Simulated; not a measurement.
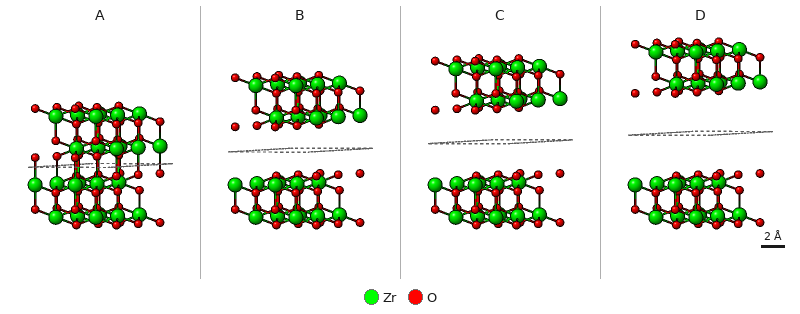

Frames of a one-coordinate scan of solid ZrO₂ (Fm-3m). The picture is a ball-and-stick view of the layers on both sides of the dashed plane, seen from the side, nearly along that plane.

Method: DFT PBE, scalar-relativistic, plane waves, PAW. Set-up: plane-wave cutoff 420 eV; k-point mesh 7 × 7 × 3; occupations gaussian; smearing width 0.05 eV; no spin polarisation. Energies (free energies at the smearing named) are counted from the cell as listed in its source, which wasn't relaxed.

Which coordinate changes from frame to frame?

The crystal is pulled apart rigidly along the normal of the (1 1 1) plane of the conventional cell, at a cut between a plane of O below and one of O above, 1.46 Å apart. In the frames the opening is 0.25 Å (A), 3.00 Å (B), 4.50 Å (C), 6.00 Å (D). One cut stands in each cell, which starts 8.8 Å high; nothing is relaxed, and the dashed outline marks the cut. Their energies are 0.167 J/m², 1.572 J/m², 1.584 J/m², 1.586 J/m².

Timing: 12 of the runs behind this (PBE single point; inputs of 9 atoms) took 1.3 to 5.2 s of wall time each (median 3.4 s), on 2 threads of Arm Neoverse V1 or Intel Xeon 6975P-C (Granite Rapids). The hosts were shared with other jobs. The program was a development build.
